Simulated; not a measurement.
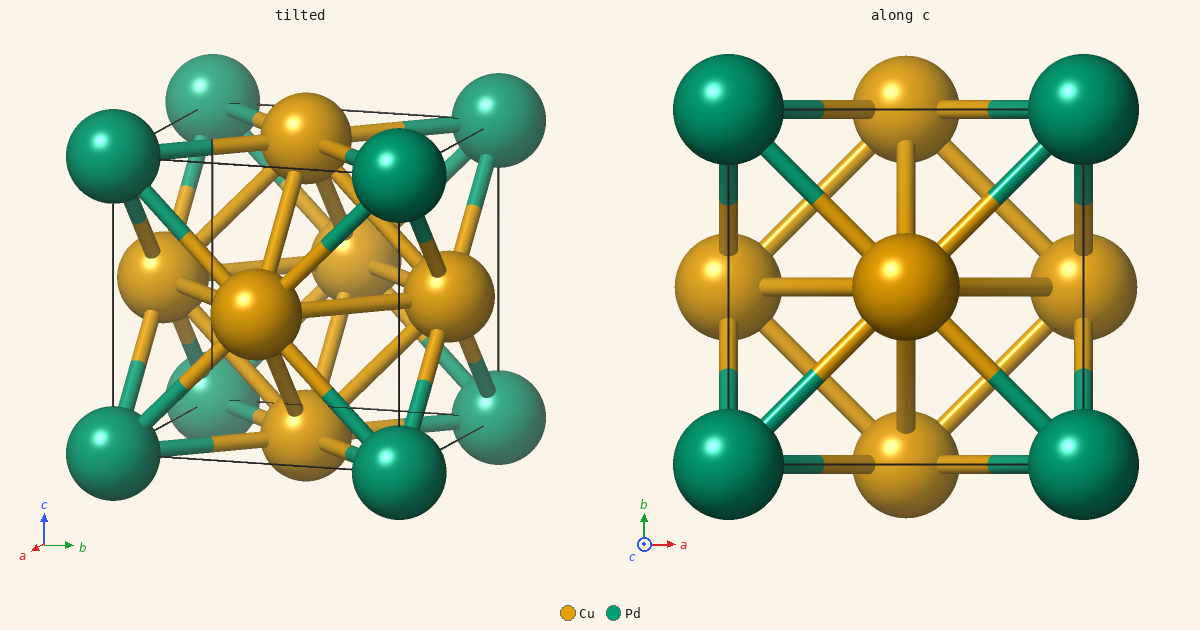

This ball-and-stick model is shown slightly off an axis and along the c axis. Lines trace the edges of the conventional unit cell. Cell: a = 3.72 Å, b = 3.72 Å, c = 3.72 Å, α = 90.00°, β = 90.00°, γ = 90.00°.

Provenance: a structure as deposited in the Crystallography Open Database. Earlier steps of the study may have refined or changed the cell and positions. It was run through an electronic-structure code as a DFT input.

> What is this?

Its composition is Cu₃Pd. Space group Pm-3m (No. 221), lattice primitive cubic. Among the common structure types it is Cu₃Au (L1₂) type. The cell has 4 atoms, namely 3 Cu, 1 Pd. Cu is coordinated by eight Cu and four Pd in a cuboctahedral arrangement (about 2.6 Å to Cu, 2.6 Å to Pd). Pd is linked to twelve Cu in a cuboctahedral arrangement at about 2.6 Å. The bonds build a three-dimensional framework.

All computed values are from DFT PBE, scalar-relativistic, plane waves, PAW. Settings: plane-wave cutoff 420 eV, Brillouin-zone sampling on a 12×12×12 mesh, Gaussian smearing of 0.1 eV, no spin polarisation.

> What is the band gap, if any?

A metal: bands cross the Fermi level.

> State the Bader charges by element.

Cu +0.12 e; Pd -0.37 e.

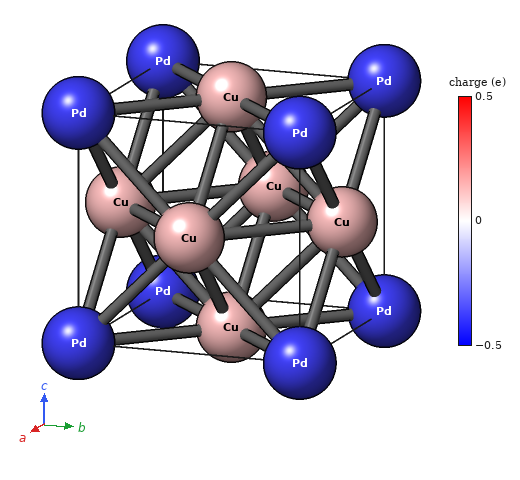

The atoms coloured by those charges. The run's cell of 4 atoms is drawn.

> Is this an equilibrium geometry for the method given?

Yes. All forces vanish to within 0.01 eV/Å. The pressure is 0.0 GPa, close to zero.

Time and hardware: the PBE single point behind this (4 atoms in its input) needed 52 s of wall time on one thread of Arm Neoverse V2. The command was `dft run input.yaml --threads 1 --pin off --max-ram 2560MiB --backend cpu --events-out ev --progress --plain --runs-dir out`. The host was shared, so the time is rough. The program was a development build.
